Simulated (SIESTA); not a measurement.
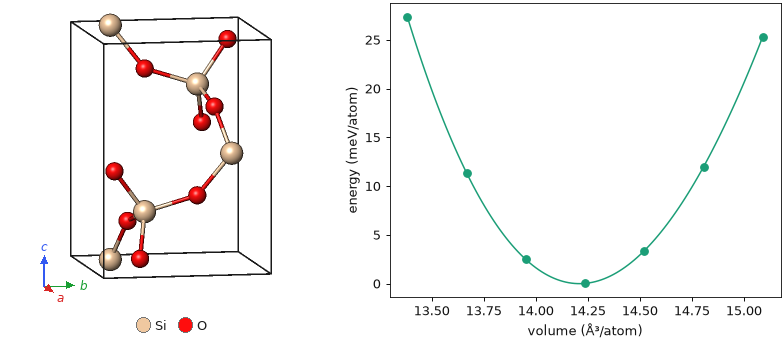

The picture above shows the energy against volume for SiO₂, space group P4_32_12 (No. 96). The conventional cell is drawn beside the plot.

Starting cell:
```cif
data_structure
_symmetry_space_group_name_H-M 'P 1'
_symmetry_Int_Tables_number 1
_cell_length_a 4.9756
_cell_length_b 4.9756
_cell_length_c 6.9009
_cell_angle_alpha 90.000
_cell_angle_beta 90.000
_cell_angle_gamma 90.000
_cell_volume 170.84
loop_
_atom_site_label
_atom_site_type_symbol
_atom_site_fract_x
_atom_site_fract_y
_atom_site_fract_z
_atom_site_occupancy
Si1 Si 0.80325 0.80325 0.50000 1
Si2 Si 0.69675 0.30325 0.25000 1
Si3 Si 0.30325 0.69675 0.75000 1
Si4 Si 0.19675 0.19675 0.00000 1
O1 O 0.76176 0.11039 0.43204 1
O2 O 0.88961 0.23824 0.06796 1
O3 O 0.11039 0.76176 0.56796 1
O4 O 0.26176 0.38961 0.81796 1
O5 O 0.23824 0.88961 0.93204 1
O6 O 0.73824 0.61039 0.31796 1
O7 O 0.38961 0.26176 0.18204 1
O8 O 0.61039 0.73824 0.68204 1
```

How it was computed, with SIESTA 5.4.2: DFT in numerical atomic orbitals with pseudopotentials, no spin polarisation; energies at scaled volumes of the given cell, shape and fractions fixed, counted from the fit's minimum, third-order Birch-Murnaghan fit. Level: LDA.

- k mesh: 4×4×3
- occupations: Fermi–Dirac
- smearing width: 0.05 eV
- potentials: PseudoDojo 0.4 standard, converted to PSML, two zetas on semicore shells
- program settings: basis DZP, mesh cutoff 800 Ry

From this curve and the settings, what does the calculation give for the pressure at the same points?

The pressure falls from 11.16 GPa at volume 13.38 Å³/atom to −8.76 GPa at 15.09 Å³/atom, and changes sign near 14.21 Å³/atom.

| volume (Å³/atom) | pressure (GPa) |
| --- | --- |
| 13.38 | 11.16 |
| 13.67 | 6.95 |
| 13.95 | 3.14 |
| 14.24 | −0.30 |
| 14.52 | −3.41 |
| 14.81 | −6.22 |
| 15.09 | −8.76 |

Limits of the calculation: mulliken charges mean little with such far-reaching orbitals; the atomic fractions, and in a volume scan the shape, are frozen while scaling, which makes layered, chain and framework solids too stiff.

A run of the LDA equation of state behind this (12 atoms in its input) took 51 min (wall time) on one thread of Intel Xeon at 2.5 GHz (Skylake/Cascade Lake). The host was shared with other jobs.
